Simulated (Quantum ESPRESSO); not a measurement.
## HgTe: 7 runs along one coordinate

System: HgTe (F-43m, 2 atoms in the cell).
Method: Kohn-Sham DFT of a periodic cell, LDA, PseudoDojo 0.4.1 SR LDA standard, no spin polarisation (Quantum ESPRESSO 7.5).

The 7 runs differ only in the geometry, by an even scaling of the cell at fixed fractional positions. The structure derives from an entry of the Crystallography Open Database.

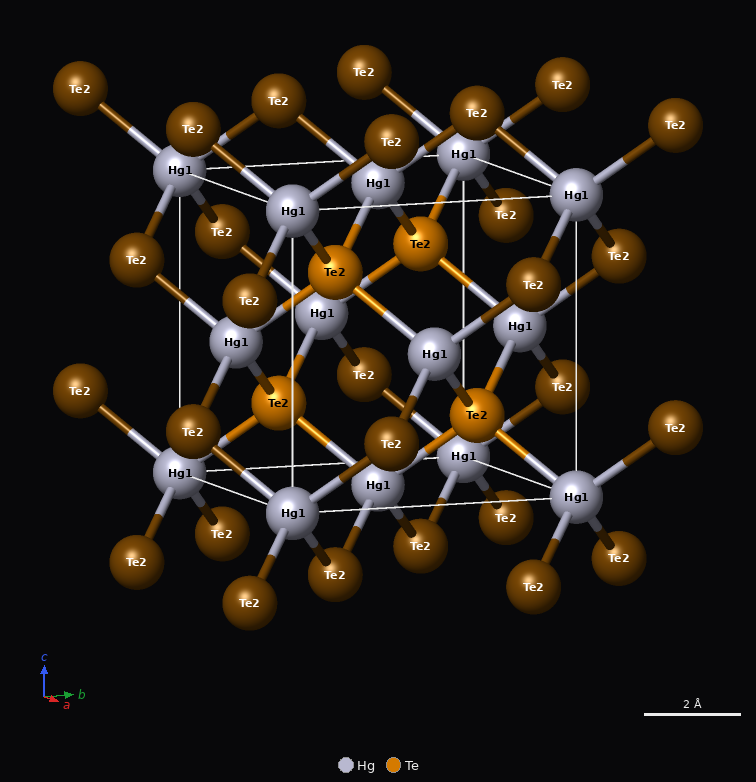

Figure 1. The structure of run 4 (ball-and-stick view of the cell 4 times as large as that of the calculation, set on its symmetry axes, seen slightly off an axis; neighbours outside the cell are drawn fainter; atoms are numbered from 1 in the order of the input).

### Input of run 4
```
&CONTROL
  calculation = 'scf'
  prefix = 'pwscf'
  outdir = './tmp'
  pseudo_dir = './pseudo'
  tprnfor = .true.
  tstress = .true.
  disk_io = 'nowf'
/
&SYSTEM
  ibrav = 0
  nat = 2
  ntyp = 2
  ecutwfc = 80
  nbnd = 26
  occupations = 'smearing'
  smearing = 'fd'
  degauss = 0.00367493
/
&ELECTRONS
  conv_thr = 4d-10
  electron_maxstep = 120
  mixing_beta = 0.5
/
ATOMIC_SPECIES
Hg   200.5920 Hg.upf
Te   127.6000 Te.upf
CELL_PARAMETERS angstrom
   0.0000000000    3.2145000000    3.2145000000
   3.2145000000    0.0000000000    3.2145000000
   3.2145000000    3.2145000000    0.0000000000
ATOMIC_POSITIONS crystal
Hg     0.0000000000    0.0000000000    0.0000000000
Te     0.7500000000    0.7500000000    0.7500000000
K_POINTS automatic
7 7 7 0 0 0
```

Command:
```bash
OMP_NUM_THREADS=1 pw.x -in pw.in > pw.out
```

Lattice vectors (Å) and fractional positions of run 4:
```
   0.000000    3.214500    3.214500
   3.214500    0.000000    3.214500
   3.214500    3.214500    0.000000
Hg  0.000000  0.000000  0.000000
Te  0.750000  0.750000  0.750000
```

Run 2 differs from it as follows:
```diff
-   0.0000000000    3.2145000000    3.2145000000
-   3.2145000000    0.0000000000    3.2145000000
-   3.2145000000    3.2145000000    0.0000000000
+   0.0000000000    3.1710554852    3.1710554852
+   3.1710554852    0.0000000000    3.1710554852
+   3.1710554852    3.1710554852    0.0000000000
```

### Results, with one run withheld

| run | volume per atom (Å³) | free energy per atom, from the lowest run given (meV) | pressure (GPa) |
| --- | --- | --- | --- |
| 1 | 31.223 | 23.07 | 3.70 |
| 2 | 31.887 | ? | ? |
| 3 | 32.551 | 2.94 | 1.22 |
| 4 | 33.215 | 0.00 | 0.19 |
| 5 | 33.880 | 1.10 | −0.73 |
| 6 | 34.544 | 5.75 | −1.54 |
| 7 | 35.208 | 13.57 | −2.25 |

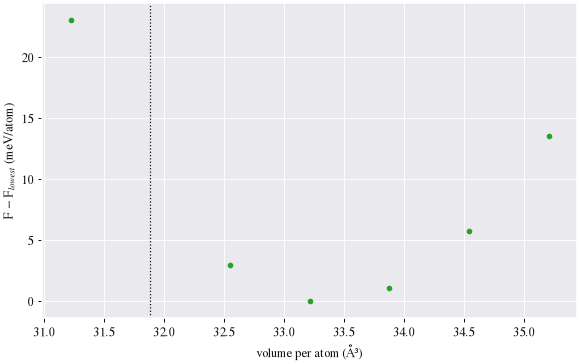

Figure 2. Free energy per atom of the runs given; the dotted line marks run 2.

Estimate the energy of run 2 from the others.

A cubic polynomial in V^(−2/3) (the Birch–Murnaghan form), fitted to the 6 runs given, misses them by at most 0.01 meV per atom. With x = V^(−2/3) − 0.09643 Å⁻², it reads F = −0.081127 − 179.96 x + 1.1936e+06 x² + 7.0416e+06 x³ (meV per atom). At run 2 it gives 10.43 meV per atom, and the run itself gives 10.43. The slope of the fit gives a pressure −dF/dV of 2.40 GPa there, and the run prints 2.38 GPa. The fit has its minimum at 33.356 Å³ per atom, where V d²F/dV² gives 47.5 GPa: the bulk modulus at this level, since symmetry fixes the shape and the positions.

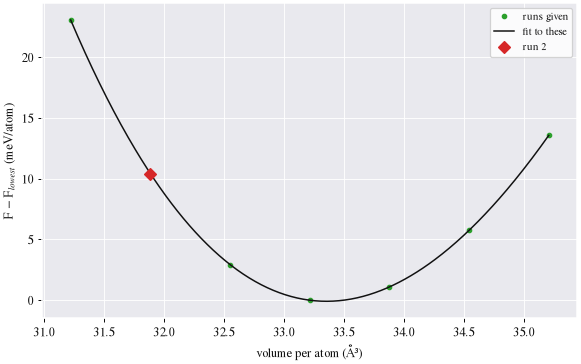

Figure 3. The fit and the withheld run.

### Some lines of the output (run 2)
```
[...]
     number of k points=    20  Fermi-Dirac smearing, width (Ry)=  0.0037
     total energy              =    -542.70588820 Ry
     total energy              =    -542.71984008 Ry
     total energy              =    -542.72097114 Ry
     total energy              =    -542.72100102 Ry
     total energy              =    -542.72100462 Ry
     total energy              =    -542.72100523 Ry
     total energy              =    -542.72100526 Ry
     total energy              =    -542.72100527 Ry
     the Fermi energy is     9.5421 ev
!    total energy              =    -542.72100527 Ry
     The total energy is F=E-TS. E is the sum of the following terms:
     Computing stress (Cartesian axis) and pressure
          total   stress  (Ry/bohr**3)                   (kbar)     P=       23.85
```

Notes: Spin–orbit coupling is left out, which matters for Hg.

Time and hardware: 7 timed runs behind this (LDA single point; inputs of 2 atoms) needed 46 to 56 s of wall time each (median 55 s), on one thread of Arm Neoverse V1. The hosts were shared with other jobs.
